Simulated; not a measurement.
# ZnO: a changed input and its effect

System: ZnO (Cm, 4 atoms in the cell).
Method of run 1: DFT r2SCAN, scalar-relativistic, plane waves, PAW, no spin polarisation.

The structure derives from an entry of the Crystallography Open Database. Text and figures count atoms from 1; the logs count them from 0 in places.

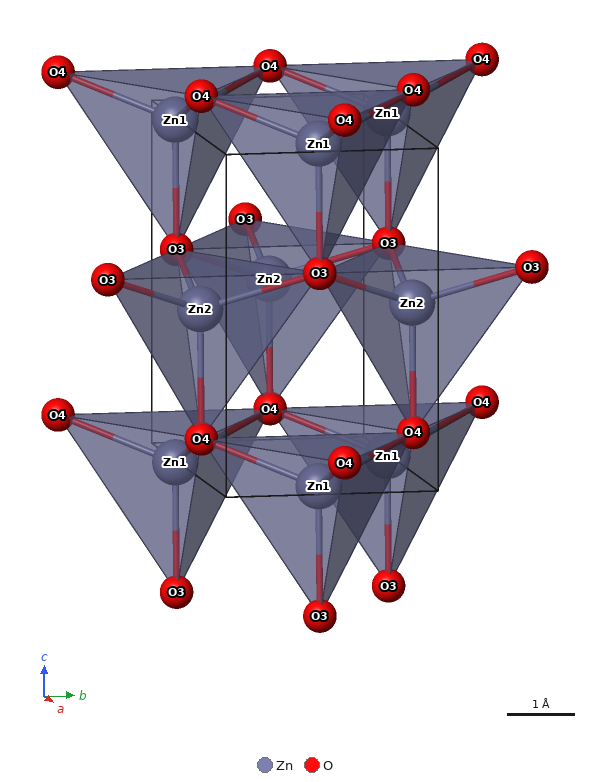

Figure 1. The input geometry (polyhedral view of the cell 2 times as large as that of the calculation, set on its symmetry axes, seen slightly off an axis; polyhedra are completed across the faces of the cell; atoms are numbered from 1 in the order of the input).

## Input, run 1
```yaml
crystal:
  lattice:
    - [3.2493987239, 0.0, 0.0]
    - [-1.6246993619, 2.8140618419, 0.0]
    - [0.0, 0.0, 5.2038]
  atoms:
    - { symbol: Zn, position: [0.3671088657, 0.6835544328, 0.0059732029] }
    - { symbol: Zn, position: [0.700442199, 0.3502210995, 0.5059732029] }
    - { symbol: O, position: [0.3333333333, 0.6666666667, 0.3821] }
    - { symbol: O, position: [0.6666666667, 0.3333333333, 0.8821] }
basis:
  ecutwfc: 650.0
kpoints:
  mp_grid: { grid: [12, 12, 6] }
hamiltonian:
  xc: r2scan
scf:
  occupations: { method: gaussian, width: 0.05 }
output:
  forces: true
  stress: true
  eigenvalues: true
```

Command:
```bash
dft run input.yaml --threads 1 --pin off --max-ram 2560MiB --backend cpu --events-out ev --progress --plain --runs-dir out
```

Hardware: 1 thread of Intel Xeon @ 2.50GHz (Skylake/Cascade Lake), 189 GiB of memory available, shared host.

## Output, shortened to warnings, some set-up lines, iterations and results (run 1)
```
Basis set: ecut = 650 eV, 1785 PW (Γ), exchange–correlation on 120×120×180 points (64 copies of the dense FFT grid, shifted against one another)
Symmetry: 2 space group operations
k-points: 242 of 864 (time reversal used)
Initial density: superposition of atomic densities (neutral atoms: chi_scale 0, normalization atom), corrected by the library's trained network
[...]
SCF iter   1: F=—  HF=-7789.774837 eV  |F-HF|=—  |Δ(HF+E_count)|=         —  Δρ=2.05e-2  dr2=9.66e-2  dr2_τ=9.76e-2  ethr=1.77e-3  ⟨swp⟩=5.4  Hψ=28831  notcnv=0
SCF iter   2: F=—  HF=-7789.798392 eV  |F-HF|=—  |Δ(HF+E_count)|=   2.36e-2  Δρ=5.24e-3  dr2=1.01e-2  dr2_τ=6.12e-4  ethr=2.68e-4  ⟨swp⟩=3.0  Hψ=13076  notcnv=0
SCF iter   3: F=—  HF=-7789.795747 eV  |F-HF|=—  |Δ(HF+E_count)|=   2.65e-3  Δρ=4.81e-3  dr2=5.42e-3  dr2_τ=2.04e-4  ethr=2.79e-5  ⟨swp⟩=2.0  Hψ=10164  notcnv=0
SCF iter   4: F=—  HF=-7789.794550 eV  |F-HF|=—  |Δ(HF+E_count)|=   1.20e-3  Δρ=6.81e-4  dr2=1.42e-4  dr2_τ=2.41e-5  ethr=1.51e-5  ⟨swp⟩=2.2  Hψ=9257  notcnv=0
SCF iter   5: F=—  HF=-7789.794626 eV  |F-HF|=—  |Δ(HF+E_count)|=   7.64e-5  Δρ=2.76e-4  dr2=2.26e-5  dr2_τ=1.64e-6  ethr=3.95e-7  ⟨swp⟩=2.5  Hψ=10159  notcnv=0
SCF iter   6: F=—  HF=-7789.794646 eV  |F-HF|=—  |Δ(HF+E_count)|=   1.95e-5  Δρ=4.77e-5  dr2=4.69e-7  dr2_τ=6.52e-8  ethr=6.27e-8  ⟨swp⟩=2.0  Hψ=9198  notcnv=0
SCF iter   7: F=-7789.794647 eV  HF=-7789.794647 eV  |F-HF|=1.09e-8  |Δ(HF+E_count)|=   1.03e-6  Δρ=1.31e-5  dr2=9.75e-8  dr2_τ=4.74e-9  ethr=2.78e-10  ⟨swp⟩=6.4  Hψ=28402  …
SCF 1 converged in 7 iterations: F = -7789.794647 eV  dr2 = 9.75e-8
SCF converged after 7 iterations
Free energy (F): -7789.794647 eV
Harris-Foulkes:  -7789.794647 eV  (|F-HF|=1.09e-8)
Internal energy: -7789.794647 eV  (E = F + TS)
E sigma→0 (E₀):  -7789.794647 eV
Fermi energy:    7.480886 eV
--- Per-component energies (eV) ---
  E_band       = 46.144700
  E_kinetic    = 612.718231
  E_local      = -4020.425584  (includes V_loc(G=0)·N_el)
  E_nonlocal   = 1342.545213
  E_hartree    = 1658.774157
  E_xc         = -392.717593
  E_vxc        = -315.710443  (∫ρ·V_xc dr)
  E_paw        = -4029.071513  (= ΣΔE_a)
  E_vpaw       = -909.678836  (= ΣTr[D̂ρ^β])
  E_aug_tail   = 0.000900  (compensation charges beyond the density's cutoff)
  E_vtau       = 19.159160  (kinetic-family band-sum trace: ∫τ·v_τ [+ j·A + Jᵃ·Aᵃ] dr)
  E_ewald      = -2961.189338
  E_core_change = -0.429119  (= ΣΔE_core)
  E_smearing   = -0.000000  (= −TS)
  E_closure    = -0.000000  (closes the sum)
  Σ components = -7789.794647   (vs F -7789.794647, Δ=0.00e0)
--- Forces (eV/Å), atoms counted from 1 ---
  atom   1  Zn    -0.45004057    -0.25983105    -0.09627546
  atom   2  Zn    -0.68752465    -0.39694254    -0.07136425
  atom   3  O      0.69746199     0.40267987     0.07321314
  atom   4  O      0.44008224     0.25408160     0.09436565
  max |Σ_I F_I| component: 6.09e-5 eV/Å
--- Stress (GPa, compression-positive) ---
       -0.771031       0.430671      -2.451919
        0.430671      -1.268327      -1.415616
       -2.451920      -1.415616       1.067960
  P = ⅓ Tr σ = -0.3238 GPa (-3.238 kbar)
```

For run 2 the input was changed thus:
```diff
+  symmetry: { detect: false }
-  mp_grid: { grid: [12, 12, 6] }
+  mp_grid: { grid: [4, 4, 2] }
```

How does run 2 compare with run 1?

The free energy of run 2 is 5.8 meV per atom higher, which measures how much it depends on this numerical setting. The number of SCF iterations is the same. The irreducible k-points go from 242 to 20. On the same kind of shared host run 2 took about 0.14 times as long.

## Output, shortened to warnings, some set-up lines, iterations and results (run 2)
```
Basis set: ecut = 650 eV, 1785 PW (Γ), exchange–correlation on 120×120×180 points (64 copies of the dense FFT grid, shifted against one another)
Symmetry: 1 space group operations
k-points: 20 of 32 (time reversal used)
Initial density: superposition of atomic densities (neutral atoms: chi_scale 0, normalization atom), corrected by the library's trained network
[...]
SCF iter   1: F=—  HF=-7789.752696 eV  |F-HF|=—  |Δ(HF+E_count)|=         —  Δρ=2.08e-2  dr2=1.02e-1  dr2_τ=1.00e-1  ethr=1.77e-3  ⟨swp⟩=5.5  Hψ=2354  notcnv=0
SCF iter   2: F=—  HF=-7789.775331 eV  |F-HF|=—  |Δ(HF+E_count)|=   2.26e-2  Δρ=5.43e-3  dr2=1.08e-2  dr2_τ=6.54e-4  ethr=2.83e-4  ⟨swp⟩=3.0  Hψ=1073  notcnv=0
SCF iter   3: F=—  HF=-7789.772714 eV  |F-HF|=—  |Δ(HF+E_count)|=   2.62e-3  Δρ=4.94e-3  dr2=5.73e-3  dr2_τ=2.22e-4  ethr=3.00e-5  ⟨swp⟩=2.0  Hψ=840  notcnv=0
SCF iter   4: F=—  HF=-7789.771445 eV  |F-HF|=—  |Δ(HF+E_count)|=   1.27e-3  Δρ=7.21e-4  dr2=1.71e-4  dr2_τ=2.97e-5  ethr=1.59e-5  ⟨swp⟩=2.5  Hψ=772  notcnv=0
SCF iter   5: F=—  HF=-7789.771519 eV  |F-HF|=—  |Δ(HF+E_count)|=   7.46e-5  Δρ=3.02e-4  dr2=2.69e-5  dr2_τ=2.07e-6  ethr=4.74e-7  ⟨swp⟩=2.4  Hψ=761  notcnv=0
SCF iter   6: F=—  HF=-7789.771544 eV  |F-HF|=—  |Δ(HF+E_count)|=   2.47e-5  Δρ=4.17e-5  dr2=4.54e-7  dr2_τ=3.58e-8  ethr=7.47e-8  ⟨swp⟩=2.0  Hψ=753  notcnv=0
SCF iter   7: F=-7789.771545 eV  HF=-7789.771545 eV  |F-HF|=1.91e-8  |Δ(HF+E_count)|=   1.14e-6  Δρ=1.15e-5  dr2=6.56e-8  dr2_τ=2.68e-9  ethr=2.78e-10  ⟨swp⟩=6.5  Hψ=2349  …
SCF 1 converged in 7 iterations: F = -7789.771545 eV  dr2 = 6.56e-8
SCF converged after 7 iterations
Free energy (F): -7789.771545 eV
Harris-Foulkes:  -7789.771545 eV  (|F-HF|=1.91e-8)
Internal energy: -7789.771545 eV  (E = F + TS)
E sigma→0 (E₀):  -7789.771545 eV
Fermi energy:    7.489518 eV
--- Per-component energies (eV) ---
  E_band       = 46.430937
  E_kinetic    = 612.803036
  E_local      = -4020.830424  (includes V_loc(G=0)·N_el)
  E_nonlocal   = 1342.668739
  E_hartree    = 1659.107865
  E_xc         = -392.693065
  E_vxc        = -315.671953  (∫ρ·V_xc dr)
  E_paw        = -4029.210140  (= ΣΔE_a)
  E_vpaw       = -909.899651  (= ΣTr[D̂ρ^β])
  E_aug_tail   = 0.000901  (compensation charges beyond the density's cutoff)
  E_vtau       = 19.155063  (kinetic-family band-sum trace: ∫τ·v_τ [+ j·A + Jᵃ·Aᵃ] dr)
  E_ewald      = -2961.189338
  E_core_change = -0.429119  (= ΣΔE_core)
  E_smearing   = -0.000000  (= −TS)
  E_closure    = 0.000000  (closes the sum)
  Σ components = -7789.771545   (vs F -7789.771545, Δ=0.00e0)
--- Forces (eV/Å), atoms counted from 1 ---
  atom   1  Zn    -0.44745564    -0.25833866    -0.09294037
  atom   2  Zn    -0.68533795    -0.39567996    -0.06764944
  atom   3  O      0.69568738     0.40165526     0.06965458
  atom   4  O      0.43707189     0.25234344     0.09088454
  max |Σ_I F_I| component: 5.07e-5 eV/Å
--- Stress (GPa, compression-positive) ---
       -0.671818       0.431851      -2.424309
        0.431851      -1.170477      -1.399676
       -2.424310      -1.399676       0.849914
  P = ⅓ Tr σ = -0.3308 GPa (-3.308 kbar)
```

## The two runs side by side

| quantity | run 1 | run 2 |
| --- | --- | --- |
| outcome | converged | converged |
| free energy per atom (eV) | −1947.4487 | −1947.4429 |
| gap on the mesh (eV) | 1.26 | 1.25 |
| pressure (GPa) | −0.32 | −0.33 |
| largest force (eV/Å) | 0.809 | 0.806 |
| SCF iterations | 7 | 7 |
| irreducible k-points | 242 | 20 |
| plane waves at Γ | 1785 | 1785 |
| wall time (shared host) | 2.5 min | 21 s |

For run 2: These settings are looser than, or depart from, a standard set-up, so the numbers are not reference values for this system.
